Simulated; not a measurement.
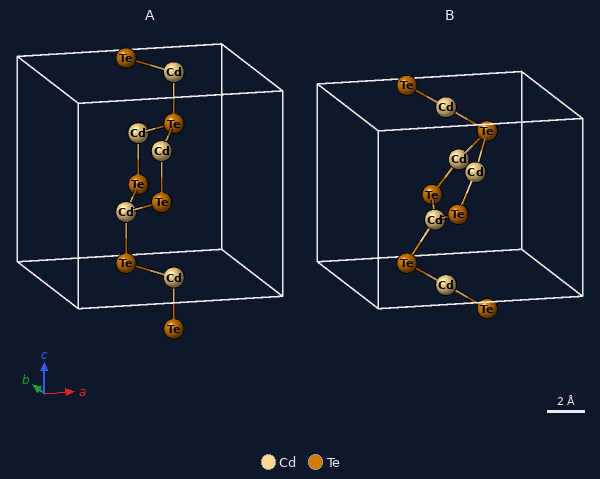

Two geometries of a wire of composition CdTe, drawn at one scale. One is the start of a relaxation, the other its converged end. The picture is a ball-and-stick view of the cell of the calculation, with the vacuum cut short, seen slightly off an axis.

Theory: DFT PBE, scalar-relativistic, plane waves, PAW. (plane-wave cutoff 420 eV; k-point mesh 1 × 1 × 3; occupations gaussian; smearing width 0.05 eV; collinear spin; cell relaxed at fixed a, b, alpha, beta, gamma; force threshold 0.02 eV/Å; at most 45 steps)

Which of the two is the end point?

Structure B is the relaxed one. Case: wire along [1 1 1], 8 atoms a period. Over 15 accepted moves (16 points after the start) the energy falls by 2.844 eV per cell of the calculation. The largest force component goes from 1.3 to 0.014 eV/Å. At 1 point the geometry stayed and the basis and grid were re-selected for the new cell (energy shift of 6.2 meV per cell of the calculation at most each time). A Cd atom moves most relative to the centre of the atoms: 1.60 Å. By element the largest moves are Cd 1.60 Å, Te 1.11 Å. Along the periodic axis the drawn cell goes c 11.462 → 9.923 Å (−13.4 %). Among the contacts that change: Cd–Te 2.865 → 2.602 Å, Cd–Te 2.865 → 2.751 Å, Cd–Te 2.865 → 2.784 Å, Cd–Te 2.865 → 2.825 Å. Bond angles that change, for instance: Te–Cd–Te 109.5° → 179.4°, Te–Cd–Te 109.5° → 163.9°, Cd–Te–Cd 109.5° → 74.3°. The program noted that the starting moments weren't kept.

The PBE cell relaxation behind this (8 atoms in its input) took 9.3 min of wall time on 4 threads of Arm Neoverse V2, with a peak memory of 3 GiB. Command: `dft run input.yaml --threads 4 --pin off --max-ram 11264MiB --backend cpu --events-out ev --progress --plain --runs-dir out`. The host was shared, so the time is rough. The program was a development build.
